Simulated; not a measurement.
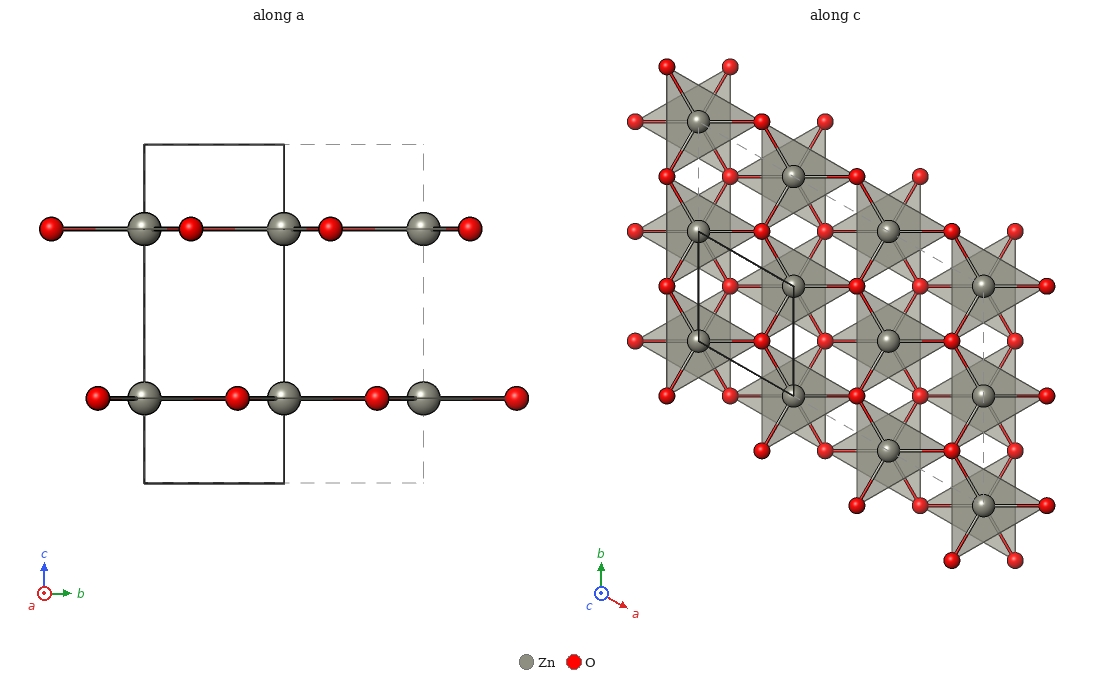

An orthographic polyhedral view of the structure, along the a axis and along the c axis. 3×2×1 cells are drawn; the solid outline is the conventional unit cell. Some neighbours outside the box are added.

ZnO, space group P6_3/mmc (No. 194), a = 3.27 Å, b = 3.27 Å, c = 6.86 Å, α = 90.00°, β = 90.00°, γ = 120.00°.

The numbers come from an electronic-structure code, DFT PBE+D3(BJ), scalar-relativistic, plane waves, PAW, using an energy cutoff of 420 eV, 12×12×6 k-points, Gaussian smearing of 0.05 eV, no spin polarisation.

### Is the electronic structure metallic or gapped?

A semiconductor at this level, with a gap of 0.79 eV on the k-mesh (the true edges may lie between mesh points, so the gap can be somewhat smaller).

### State the hydrostatic pressure.

The computed pressure is -0.5 GPa (stretched: it would shrink). The stress isn't hydrostatic: its largest component is 1.4 GPa in size.

The structure comes from a structure listed in the Materials Project. The cell was then strained or its atoms displaced on purpose. A calculation with the program used it as input.

Timing: the PBE+D3(BJ) single point behind this (4 atoms in its input) needed 2.2 s of wall time on one thread of AMD EPYC 9R45 (Zen 5), with a peak memory of 0.43 GiB. The host was shared, so the time is rough. The program was a development build.
